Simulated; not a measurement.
Te2Au

Space group C2/m.

```xyz
6
Lattice="7.1947 0.0000 0.0000 0.0000 4.4146 0.0000 -0.0034 0.0000 5.0703" Properties=species:S:1:pos:R:3 pbc="T T T"
Te    1.3613    2.2073    1.4619
Te    4.9587    0.0000    1.4619
Te    2.2326    0.0000    3.6084
Te    5.8300    2.2073    3.6084
Au    0.0000    0.0000    0.0000
Au    3.5974    2.2073    0.0000
```

The calculation used DFT PBE, scalar-relativistic, plane waves, PAW.

How does the converged density differ from a superposition of free atoms?

Answer. Au–Te (2.67 Å): Δρ is +0.09 e/Å³ at the midpoint, where it peaks: a build-up of bond charge.
- Te–Te (3.20 Å): Δρ is +0.04 e/Å³ at the midpoint.
- Over the whole cell, outside the masked cores, the largest gain, 0.1 e/Å³, lies 1.3 Å from a tellurium nucleus and 1.4 Å from a gold one, and the largest loss lies at the edge of the masked core of Au.
- The rearranged charge, half the integral of |Δρ|, is about 0.18 e an atom.
- Bader charges: Te +0.16 and Au −0.32 e.

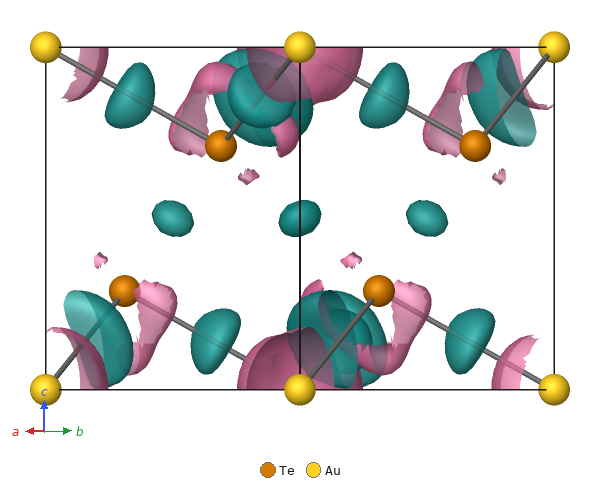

Computed deformation density: teal surfaces at +0.03 and pink ones at −0.03 e/Å³, in the conventional cell seen along [110] (the regions close to the nuclei are left out).

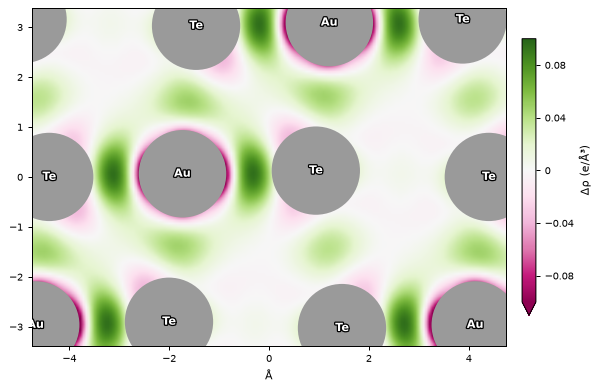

Computed deformation density: a map on the (111) plane of the conventional cell, with grey discs over the atomic cores.

Cores are masked to 0.9 Å (Te) and 0.9 Å (Au).

In a PAW calculation such maps are meaningful between the atoms, not at the nuclei.

Run time: 70 s on 1 thread of Arm Neoverse N1, with other jobs on the host, peak memory 0.52 GiB.
